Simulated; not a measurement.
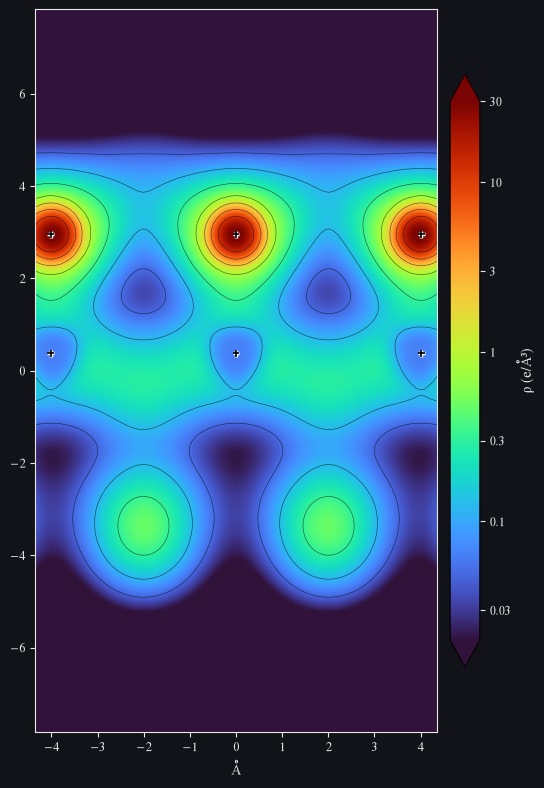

The valence electron density on a plane through atoms (crosses mark nuclei in the plane).

These are results of DFT PBEsol, scalar-relativistic, plane waves, PAW, not measurements.

Candidates:
A. HfN, a = 4.50 Å, b = 4.50 Å, c = 4.50 Å, α = 90.00°, β = 90.00°, γ = 90.00°. Space group Fm-3m; computed without spin polarisation.
B. AlAs (slab), a = 4.01 Å, b = 4.01 Å, c = 24.37 Å, α = 90.00°, β = 90.00°, γ = 120.00°. Relaxed with some atoms or directions held in place (force components of up to 0.8 eV/Å remain).

**Which system is this?**

Candidate B: AlAs on the (100) plane of the calculation cell, a cut from vacuum to vacuum, which holds Al and As. Al–As (2.58 Å): the density is about 0.36 e/Å³ at the midpoint.

Timing: of two timed runs behind this, the shorter took 10 s of wall time and the longer 37 s, on 2 threads of Intel Xeon Platinum 8259CL (Skylake/Cascade Lake) or Intel Xeon Platinum 8488C (Sapphire Rapids). Shared hosts; development build.
